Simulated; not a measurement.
System: Be₂Ag, space group Fd-3m (No. 227).

Structure:
```xyz
6
Lattice="0.0000 3.1702 3.1702 3.1702 0.0000 3.1702 3.1702 3.1702 0.0000" Properties=species:S:1:pos:R:3 pbc="T T T"
Be    0.7925    0.7925    0.7925
Be    0.7925    2.3776    2.3776
Be    2.3776    2.3776    0.7925
Be    2.3776    0.7925    2.3776
Ag    3.1702    3.1702    3.1702
Ag    4.7552    4.7552    4.7552
```

Calculation: homogeneous strain of a crystal along one Voigt pattern with engineering shear, fractional coordinates fixed, by plane-wave density functional theory with PAW datasets, free energies less that of the undisturbed cell; scalar-relativistic. Level: PBEsol, no spin polarisation.

```json
{"setting": "wave cutoff", "value": "420 eV"}
{"setting": "k mesh", "value": "14×14×14"}
{"setting": "occupations", "value": "Gaussian"}
{"setting": "smearing width", "value": "0.15 eV"}
{"setting": "k shift", "value": "(0, 0, 0) (mesh steps)"}
{"setting": "start", "value": "relaxed"}
{"setting": "strain pattern", "value": "(1, -1, 0, 0, 0, 0) (xx yy zz yz xz xy with engineering shear)"}
```

What does the calculation give for the energy change and tensile stress summed over the strain pattern against strain? The strain takes the values −0.020, −0.010, 0.000, 0.005, 0.015.

The energy change is 4.8 meV/atom at strain −0.020 and 2.7 meV/atom at 0.015; the lowest computed point is at strain 0.000 (0.0 meV/atom). The tensile stress summed over the strain pattern rises from −7.2 GPa at strain −0.020 to 5.4 GPa at 0.015, and changes sign near 0.000.

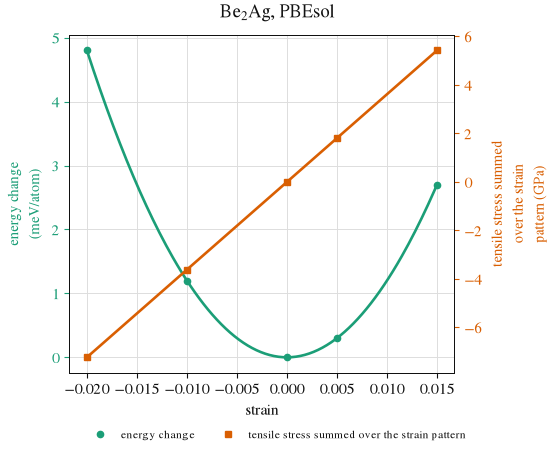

Time and hardware: 5 of the runs behind this (PBEsol single point; inputs of 6 atoms) took 7.2 to 30 s of wall time each (median 30 s), on one thread of Arm Neoverse V2. Launch command: `dft run input.yaml --threads 1 --pin off --max-ram 2560MiB --backend cpu --events-out ev --progress --plain --runs-dir out`. The hosts were shared with other jobs. The program was a development build.
